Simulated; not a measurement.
Take the following structure.

```
Y H Se
1.0
     3.63117    0.00000    0.00000
    -1.81559    3.14469    0.00000
     0.00000    0.00000    3.69905
Y H Se
1 1 1
Direct
  0.00000 0.00000 0.00000
  0.33333 0.66667 0.00000
  0.66667 0.33333 0.50000
```

What would you see if this were drawn?

Answer. The structure is one of YHSe. The symmetry is that of P-6m2 (No. 187), on a primitive hexagonal lattice. Cell content: 1 Y, 1 H, 1 Se, that is 1 formula unit. Y bonds to six Se and three H (2.80 Å to Se, 2.10 Å to H). The H atoms are each bonded to three Y in a trigonal planar arrangement at 2.10 Å. Around each Se lie six Y in a trigonal prismatic arrangement at 2.80 Å. The bonds build a three-dimensional framework.

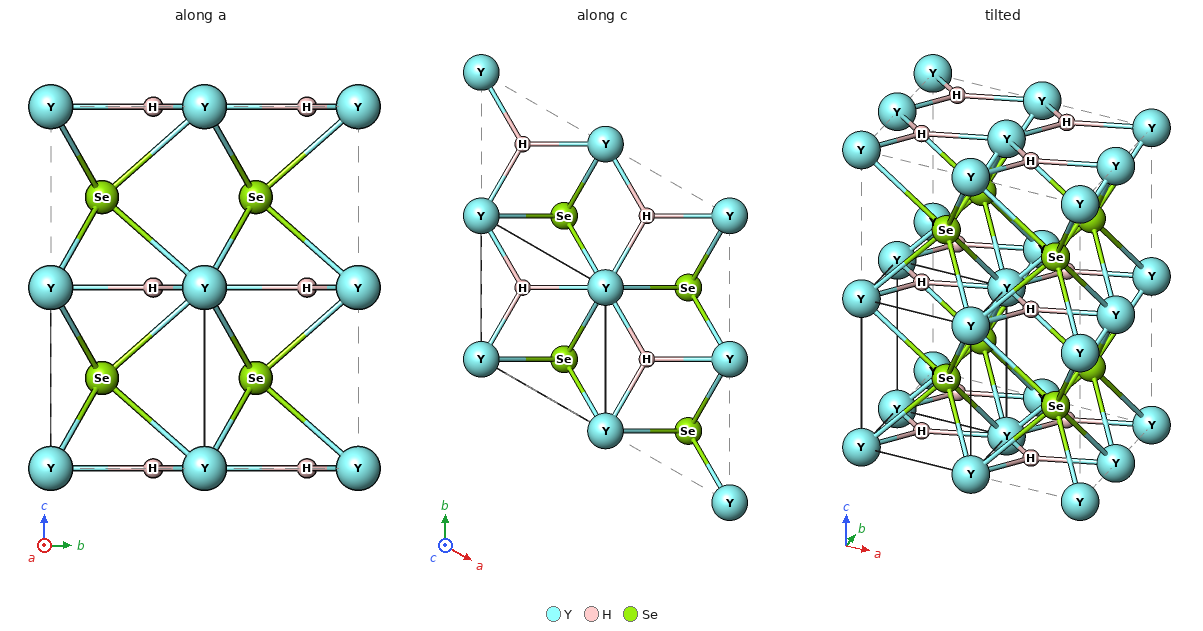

Ball-and-stick model, viewed along the a axis, along the c axis and slightly off an axis. The picture spans 2×2×2 cells, one conventional unit cell being drawn with solid lines.

Its origin is a structure listed in the Materials Project. Earlier steps of the study may have refined or changed the cell and positions. It went into a calculation with the program.

At this level of theory the cell isn't at rest (compressed, at 20 GPa), so its distances can differ from those at equilibrium, the more so the softer the solid.

Timing: the run behind this (3 atoms in its input, 2 SCF iterations) took 15 s of wall time on one thread (processor not recorded). The program was a development build.
